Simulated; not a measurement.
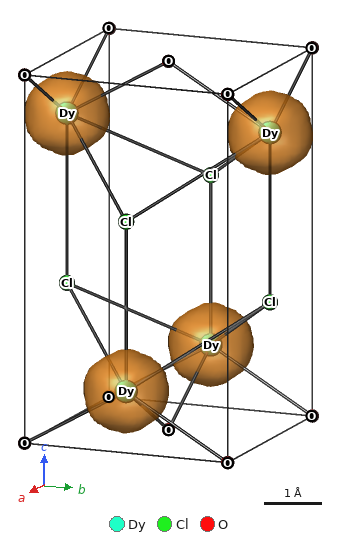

The picture shows: DyClO. Isosurfaces of the spin density (up minus down) at +0.4 (orange) and −0.4 e/Å³ (purple), seen slightly off an axis. Sticks mark near contacts.

Space group P4/nmm; a cell that goes back to a database of computed crystals (as listed there, or changed since), not necessarily the ambient phase; computed pressure about −4 GPa in this cell; the SCF solution may not be the lowest one; no Hubbard U on the f states and no spin–orbit coupling; the program warned that an open shell was started evenly filled; spin-polarised.

All numbers below come from Kohn-Sham DFT of a periodic cell, PBEsol, built-in PAW.

In a PAW calculation such maps are meaningful between the atoms, not at the nuclei.

> Where is the spin, and how is it ordered?

The largest spin moments sit on Dy: +4.8 μB (×2) in one cell of 6 atoms, with smaller moments on other sites: O (up to +0.08 μB): parallel moments (a ferromagnetic arrangement) in this solution. The cell of the calculation (6 atoms) carries 10.0 μB of net spin moment. Only one sign reaches the isovalue.

Run time: the PBEsol band structure behind this (6 atoms in its input) took 74 s on 2 threads of Intel Xeon Platinum 8259CL (Skylake/Cascade Lake), with a peak memory of 0.85 GiB. The host was shared with other jobs. The program was a development build.
